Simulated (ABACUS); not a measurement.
## Electronic-structure run of Cu

Cu (Fm-3m, 1 atom in the cell), computed with Kohn-Sham DFT of a periodic cell, SCAN, SG15 ONCV 1.2 PBE, no spin polarisation (ABACUS 3.10.1).

The structure derives from an entry of the Crystallography Open Database. It belongs to a series of runs on one base structure; here: bands on the converged density.

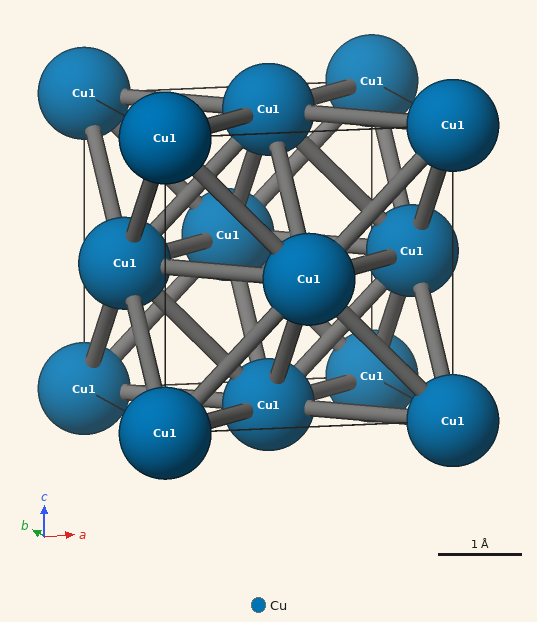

**Figure 1.** The structure (ball-and-stick view of the cell 4 times as large as that of the calculation, set on its symmetry axes, seen slightly off an axis; atoms are numbered from 1 in the order of the input).

## The input
```
INPUT_PARAMETERS
suffix              Cu
calculation         nscf
basis_type          lcao
pseudo_dir          ./
orbital_dir         ./
symmetry            -1
dft_functional      scan
ecutwfc             100.0
pseudo_rcut         10
nspin               1
nbands              20
ks_solver           genelpa
smearing_method     fd
smearing_sigma      0.00367493
scf_thr             1e-07
scf_nmax            100
mixing_type         broyden
mixing_beta         0.7
mixing_tau          1
init_chg            file
out_band            1
```

## File STRU
```
ATOMIC_SPECIES
Cu 63.5460 Cu_ONCV_PBE-1.2.upf

NUMERICAL_ORBITAL
Cu_confined-atom_7au_3s2p2d1f.orb

LATTICE_CONSTANT
1.8897261246

LATTICE_VECTORS
0.0000000000 1.8075000000 1.8075000000
1.8075000000 0.0000000000 1.8075000000
1.8075000000 1.8075000000 0.0000000000

ATOMIC_POSITIONS
Direct

Cu
0.0
1
0.0000000000 0.0000000000 0.0000000000 1 1 1
```

## File KPT
```
K_POINTS
12
Line
0.00000000 0.00000000 0.00000000 10 // G
0.50000000 0.00000000 0.50000000 10 // X
0.50000000 0.25000000 0.75000000 10 // W
0.37500000 0.37500000 0.75000000 10 // K
0.00000000 0.00000000 0.00000000 10 // G
0.50000000 0.50000000 0.50000000 10 // L
0.62500000 0.25000000 0.62500000 10 // U
0.50000000 0.25000000 0.75000000 10 // W
0.50000000 0.50000000 0.50000000 10 // L
0.37500000 0.37500000 0.75000000 1 // K
0.62500000 0.25000000 0.62500000 10 // U
0.50000000 0.00000000 0.50000000 1 // X
```

Run on 4 threads of Intel Xeon (Granite Rapids), 16 GiB of memory available, shared host.

Command:
```bash
OMP_NUM_THREADS=1 mpirun -np 4 abacus > log
```

## The program's output
```
ABACUS v3.10.1

               Atomic-orbital Based Ab-initio Computation at UStc

 ------------------------------------------------------------------------------------

 READING GENERAL INFORMATION
                           global_out_dir = OUT.Cu/
                           global_in_card = INPUT
                               pseudo_dir = ./
                              orbital_dir = ./
                                    DSIZE = 4
                                    GSIZE = 1

 READING UNITCELL INFORMATION
                                    ntype = 1
                  lattice constant (Bohr) = 1.88973
              lattice constant (Angstrom) = 1

 READING ATOM TYPE 1
                               atom label = Cu
                      L=0, number of zeta = 3
                      L=1, number of zeta = 2
                      L=2, number of zeta = 2
                      L=3, number of zeta = 1
             number of atom for this type = 1

                        TOTAL ATOM NUMBER = 1
DIRECT COORDINATES
    atom                   x                   y                   z     mag                  vx                  vy                  vz
taud_Cu1            0.0000000000        0.0000000000        0.0000000000  0.0000        0.0000000000        0.0000000000        0.0000000000

                          Volume (Bohr^3) = 79.7006
                             Volume (A^3) = 11.8104

 Lattice vectors: (Cartesian coordinate: in unit of a_0)
                   +0             +1.8075             +1.8075
              +1.8075                  +0             +1.8075
              +1.8075             +1.8075                  +0
 Reciprocal vectors: (Cartesian coordinate: in unit of 2 pi/a_0)
            -0.276625           +0.276625           +0.276625
            +0.276625           -0.276625           +0.276625
            +0.276625           +0.276625           -0.276625
 The esolver type has been set to : ksdft_lcao

                PAO radial cut off (Bohr) = 10

 Read in pseudopotential file is Cu_ONCV_PBE-1.2.upf
                     pseudopotential type = NC
          exchange-correlation functional = PBE
                 nonlocal core correction = 0
                        valence electrons = 19
                                     lmax = 2
                           number of zeta = 0
                     number of projectors = 6
                           L of projector = 0
                           L of projector = 0
                           L of projector = 1
                           L of projector = 1
                           L of projector = 2
                           L of projector = 2
 XC functional updated to : scan
          exchange-correlation functional = SCAN
     initial pseudo atomic orbital number = 0

 SETUP THE ELECTRONS NUMBER
            electron number of element Cu = 19
      total electron number of element Cu = 19
            AUTOSET number of electrons:  = 19
                           occupied bands = 10
                                   NLOCAL = 26
                                   NBANDS = 20
                                   NBANDS = 20
                                   NLOCAL = 26

%%%%%%%%%%%%%%%%%%%%%%%%%%%%%%%%%%%%%%%%%%%%%%%%%%%%%%%%%%%%%%%%%%%%%%%%%%%%%%%%%%%%%%%%%%%%%%%%%%%%%%%%%%
 Warning: the number of valence electrons in pseudopotential > 11 for Cu: [Ar] 3d10 4s1
 Pseudopotentials with additional electrons can yield (more) accurate outcomes, but may be less efficient.
 If you're confident that your chosen pseudopotential is appropriate, you can safely ignore this warning.
%%%%%%%%%%%%%%%%%%%%%%%%%%%%%%%%%%%%%%%%%%%%%%%%%%%%%%%%%%%%%%%%%%%%%%%%%%%%%%%%%%%%%%%%%%%%%%%%%%%%%%%%%%

 SETUP THE PLANE WAVE BASIS
 energy cutoff for charge/potential (unit:Ry) = 400
            fft grid for charge/potential = [ 32, 32, 32 ]
                        fft grid division = [ 4, 4, 4 ]
        big fft grid for charge/potential = [ 8, 8, 8 ]
                                     nbxx = 128
                                     nrxx = 8192

 SETUP PLANE WAVES FOR CHARGE/POTENTIAL
                    number of plane waves = 10849
                         number of sticks = 649

 PARALLEL PW FOR CHARGE/POTENTIAL
     PROC   COLUMNS(POT)             PW
        1            162           2712
        2            163           2714
        3            162           2712
        4            162           2711
 --------------- sum -------------------
        4            649          10849
                            number of |g| = 159
                                  max |g| = 36.1181
                                  min |g| = 0.229564

----------- Double Check Mixing Parameters Begin ------------
mixing_type: broyden
mixing_beta: 0.7
mixing_gg0: 1
mixing_gg0_min: 0.1
mixing_ndim: 8
----------- Double Check Mixing Parameters End ------------

 SETUP K-POINTS
                                    nspin = 1
                                   nkstot = 102
K-POINTS DIRECT COORDINATES
 KPOINTS    DIRECT_X    DIRECT_Y    DIRECT_Z  WEIGHT
       1  0.00000000  0.00000000  0.00000000  1.0000
       2  0.05000000  0.00000000  0.05000000  1.0000
       3  0.10000000  0.00000000  0.10000000  1.0000
       4  0.15000000  0.00000000  0.15000000  1.0000
       5  0.20000000  0.00000000  0.20000000  1.0000
       6  0.25000000  0.00000000  0.25000000  1.0000
       7  0.30000000  0.00000000  0.30000000  1.0000
       8  0.35000000  0.00000000  0.35000000  1.0000
       9  0.40000000  0.00000000  0.40000000  1.0000
      10  0.45000000  0.00000000  0.45000000  1.0000
      11  0.50000000  0.00000000  0.50000000  1.0000
      12  0.50000000  0.02500000  0.52500000  1.0000
      13  0.50000000  0.05000000  0.55000000  1.0000
      14  0.50000000  0.07500000  0.57500000  1.0000
      15  0.50000000  0.10000000  0.60000000  1.0000
      16  0.50000000  0.12500000  0.62500000  1.0000
      17  0.50000000  0.15000000  0.65000000  1.0000
      18  0.50000000  0.17500000  0.67500000  1.0000
      19  0.50000000  0.20000000  0.70000000  1.0000
      20  0.50000000  0.22500000  0.72500000  1.0000
      21  0.50000000  0.25000000  0.75000000  1.0000
      22  0.48750000  0.26250000  0.75000000  1.0000
      23  0.47500000  0.27500000  0.75000000  1.0000
      24  0.46250000  0.28750000  0.75000000  1.0000
      25  0.45000000  0.30000000  0.75000000  1.0000
      26  0.43750000  0.31250000  0.75000000  1.0000
      27  0.42500000  0.32500000  0.75000000  1.0000
      28  0.41250000  0.33750000  0.75000000  1.0000
      29  0.40000000  0.35000000  0.75000000  1.0000
      30  0.38750000  0.36250000  0.75000000  1.0000
[... 72 further k points ...]

           k-point number in this process = 102
       minimum distributed K point number = 102

[... K-POINTS CARTESIAN COORDINATES: 102 rows ...]

[... K-POINTS DIRECT COORDINATES: 102 rows ...]

 SETUP PLANE WAVES FOR WAVE FUNCTIONS
     energy cutoff for wavefunc (unit:Ry) = 100
              fft grid for wave functions = [ 32, 32, 32 ]
                    number of plane waves = 1807
                         number of sticks = 199

 PARALLEL PW FOR WAVE FUNCTIONS
     PROC   COLUMNS(POT)             PW
        1             50            453
        2             49            451
        3             50            451
        4             50            452
 --------------- sum -------------------
        4            199           1807

 SET NONLOCAL PSEUDOPOTENTIAL PROJECTORS
 max number of nonlocal projetors among all species is 6

 -------------------------------------------
 NONSELF-CONSISTENT
 -------------------------------------------

 SETUP SEARCHING RADIUS FOR PROGRAM TO SEARCH ADJACENT ATOMS
                  longest orb rcut (Bohr) = 7
   longest nonlocal projector rcut (Bohr) = 1.96
                     search radius (Bohr) = 17.9
              searching radius is (Bohr)) = 17.9
         searching radius unit is (Bohr)) = 1.89
                         PeriodicBoundary = 1
                        Radius(unit:lat0) = 9.48
                                   glayer = [ 6, 6, 6 ]
                             glayer_minus = [ 5, 5, 5 ]

Find the coordinate range of the input atom(unit:lat0).
                                  min_tau = [ -18.1, -18.1, -18.1 ]
                                  max_tau = [ 18.1, 18.1, 18.1 ]
                                BoxNumber = [ 11, 11, 11 ]

 SETUP EXTENDED REAL SPACE GRID FOR GRID INTEGRATION
                          real space grid = [ 32, 32, 32 ]
                 big cell numbers in grid = [ 8, 8, 8 ]
             meshcell numbers in big cell = [ 4, 4, 4 ]
                        extended fft grid = [ 15, 15, 15 ]
                dimension of extened grid = [ 39, 39, 39 ]
                            UnitCellTotal = 125
              Atom number in sub-FFT-grid = 1
    Local orbitals number in sub-FFT-grid = 26
                                ParaV.nnr = 42081
                                 init_chg = file
 try to read charge from file
 Read in the charge density: OUT.Cu//Cu-CHARGE-DENSITY.restart
 try to read kinetic energy density from file
 Read in the kinetic energy density: OUT.Cu//Cu-TAU-DENSITY.restart

 LCAO ALGORITHM --------------- ION=   1  ELEC=   1--------------------------------
[... levels at 102 k points of this process ...]

 Density error is 0.00000000000
----------------------------------------------------------
     Energy           Rydberg                 eV
----------------------------------------------------------
 E_KohnSham     -365.0409466036      -4966.6368771232
 E_KS(sigma->0) -365.0409037484      -4966.6362940483
 E_Harris       -365.0409466036      -4966.6368771232
 E_band         -27.4025711279       -372.8311071902
 E_one_elec     -196.5993915607      -2674.8719485580
 E_Hartree      108.7138313539       1479.1275578246
 E_xc           -34.8704228308       -474.4364421686
 E_Ewald        -242.2848778557      -3296.4548780714
 E_entropy(-TS) -0.0000857104        -0.0011661499
 E_descf        0.0000000000         0.0000000000
 E_exx          0.0000000000         0.0000000000
 E_Fermi        1.4268000060         19.4126099879
----------------------------------------------------------

 charge density convergence is achieved
 final etot is -4966.6368771 eV
 EFERMI = 19.412609988 eV

 STATE ENERGY(eV) AND OCCUPATIONS    NSPIN == 1
 1/102 kpoint (Cartesian) = 0.0000 0.0000 0.0000 (342 pws)
       1       -98.8901      0.0196078
       2       -55.2923      0.0196078
       3       -55.2923      0.0196078
       4       -55.2923      0.0196078
       5        7.68101      0.0196078
       6        14.1523      0.0196078
       7        14.1523      0.0196078
       8        14.1523      0.0196078
       9        14.9879      0.0196078
      10        14.9879      0.0196078
      11        42.7209        0.00000
      12        44.8298        0.00000
      13        44.8298        0.00000
      14        44.8298        0.00000
      15        49.8384        0.00000
      16        49.8384        0.00000
      17        49.8384        0.00000
      18        56.5506        0.00000
      19        59.3997        0.00000
      20        59.3997        0.00000

 2/102 kpoint (Cartesian) = 0.0000 0.027663 0.0000 (344 pws)
       1       -98.8897      0.0196078
       2       -55.2949      0.0196078
       3       -55.2933      0.0196078
       4       -55.2933      0.0196078
       5        7.80725      0.0196078
       6        14.1145      0.0196078
       7        14.1815      0.0196078
       8        14.1815      0.0196078
       9        14.9545      0.0196078
      10        15.0012      0.0196078
      11        42.2208        0.00000
      12        43.6044        0.00000
      13        43.6044        0.00000
      14        44.4086        0.00000
      15        50.7269        0.00000
      16        51.1774        0.00000
      17        51.1774        0.00000
      18        55.1289        0.00000
      19        58.7129        0.00000
      20        59.7491        0.00000

 3/102 kpoint (Cartesian) = 0.0000 0.055325 0.0000 (336 pws)
       1       -98.8885      0.0196078
       2       -55.3024      0.0196078
       3       -55.2962      0.0196078
       4       -55.2962      0.0196078
       5        8.18203      0.0196078
       6        14.0055      0.0196078
       7        14.2682      0.0196078
       8        14.2682      0.0196078
       9        14.8601      0.0196078
      10        15.0400      0.0196078
      11        41.1691        0.00000
      12        41.4330        0.00000
      13        41.4330        0.00000
      14        43.4399        0.00000
      15        50.6484        0.00000
      16        52.9496        0.00000
      17        53.7189        0.00000
      18        53.7189        0.00000
      19        60.7608        0.00000
      20        60.7608        0.00000

 4/102 kpoint (Cartesian) = 0.0000 0.082988 0.0000 (334 pws)
       1       -98.8866      0.0196078
       2       -55.3139      0.0196078
       3       -55.3007      0.0196078
       4       -55.3007      0.0196078
       5        8.79152      0.0196078
       6        13.8376      0.0196078
       7        14.4095      0.0196078
       8        14.4095      0.0196078
       9        14.7237      0.0196078
      10        15.1006      0.0196078
      11        39.2664        0.00000
      12        39.2664        0.00000
      13        40.0724        0.00000
      14        42.2957        0.00000
      15        46.1772        0.00000
      16        56.0179        0.00000
      17        56.6060        0.00000
      18        56.6060        0.00000
      19        62.3342        0.00000
      20        62.3342        0.00000

 5/102 kpoint (Cartesian) = 0.0000 0.11065 0.0000 (333 pws)
       1       -98.8841      0.0196078
       2       -55.3284      0.0196078
       3       -55.3065      0.0196078
       4       -55.3065      0.0196078
       5        9.60377      0.0196078
       6        13.6291      0.0196078
       7        14.5859      0.0196078
       8        14.5990      0.0196078
       9        14.5990      0.0196078
      10        15.1776      0.0196078
      11        37.2919        0.00000
      12        37.2919        0.00000
      13        39.1169        0.00000
      14        40.6748        0.00000
      15        42.6148        0.00000
      16        59.7781        0.00000
      17        59.8009        0.00000
      18        59.8009        0.00000
      19        63.1268        0.00000
      20        64.3397        0.00000

 6/102 kpoint (Cartesian) = 0.0000 0.13831 0.0000 (332 pws)
       1       -98.8812      0.0196078
       2       -55.3443      0.0196078
       3       -55.3128      0.0196078
       4       -55.3128      0.0196078
       5        10.5449      0.0196078
       6        13.4021      0.0196078
       7        14.5310      0.0196078
       8        14.8257      0.0196078
       9        14.8257      0.0196078
      10        15.2635      0.0196078
      11        35.5537        0.00000
      12        35.5537        0.00000
      13        37.4504        0.00000
      14        38.3513        0.00000
      15        41.2024        0.00000
      16        63.4112        0.00000
      17        63.4112        0.00000
      18        63.5189        0.00000
      19        64.2216        0.00000
      20        66.6680        0.00000

[... levels at 96 further k points ...]

 --------------------------------------------
 !FINAL_ETOT_IS -4966.636877123229 eV
 --------------------------------------------

 Output bands in file: OUT.Cu/BANDS_1.dat
```

## Key numbers

- outcome: converged
- space group (tolerance 0.01 Å): Fm-3m (225)
- electrons treated: 19
- Fermi energy of the self-consistent step: 17.221 eV
- wall time: 1.3 s (CPU time 4.8 s)
- peak memory: 0.36 GiB

## Remarks

Points of doubt noted for this run: home made orbitals.
